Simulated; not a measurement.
A periodic structure is given below.

```yaml
crystal:
  lattice:
    - [3.21843, 0.00000, 0.00000]
    - [-1.60921, 2.78724, 0.00000]
    - [0.00000, 0.00000, 13.48606]
  atoms:
    - { symbol: Ga, position: [0.66667, 0.33333, 0.12115] }
    - { symbol: Ga, position: [0.66667, 0.33333, 0.50993] }
    - { symbol: Ga, position: [0.33333, 0.66667, 0.70432] }
    - { symbol: Ga, position: [0.33333, 0.66667, 0.31554] }
    - { symbol: N, position: [0.66667, 0.33333, 0.65639] }
    - { symbol: N, position: [0.66667, 0.33333, 0.26762] }
    - { symbol: N, position: [0.33333, 0.66667, 0.07323] }
    - { symbol: N, position: [0.33333, 0.66667, 0.46201] }
```

### Summarise the structure in words.

The formula is GaN. The symmetry is that of P3m1 (No. 156), on a primitive hexagonal lattice. In the cell are 4 Ga, 4 N, which makes 4 formula units. Taking every contact within bonding distance, one finds Ga 3 to 4 (mean 3.8) and N 3 to 4 (mean 3.8). The contacts within bonding distance build GaN layers parallel to (001).

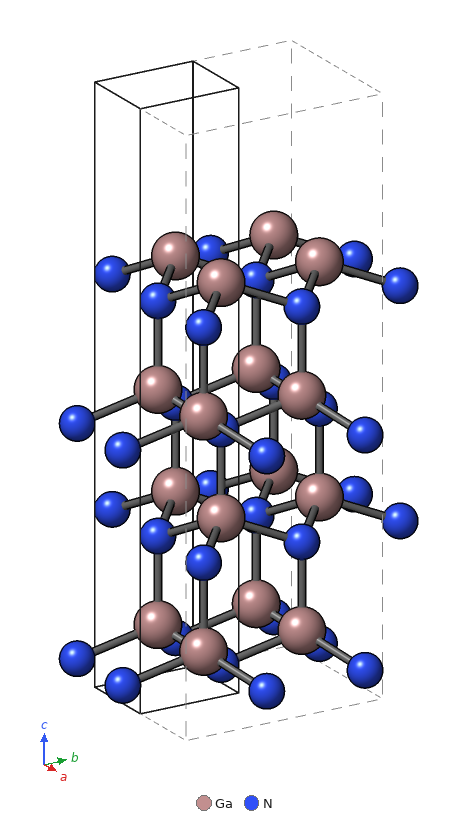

Figure: ball-and-stick view slightly off an axis. Shown are 2×2×1 repeats of the conventional unit cell, one of them outlined in solid lines. Some neighbours outside the box are added.

The model was built from a structure as deposited in the Crystallography Open Database. The crystal was then opened or pressed together across a cut. It went into a calculation with the program.

At this level of theory the run's own cell isn't at rest (forces up to 1.9 eV/Å), so its distances can differ from those at equilibrium, the more so the softer the solid.

Cost: the PBE single point behind this (8 atoms in its input) took 14 s on 2 threads of Arm Neoverse V1, with a peak memory of 0.43 GiB. Launch command: `dft run input.yaml --threads 2 --pin off --max-ram 5120MiB --backend cpu --events-out ev --progress --plain --runs-dir out`. The host was shared, so the time is rough. The program was a development build.
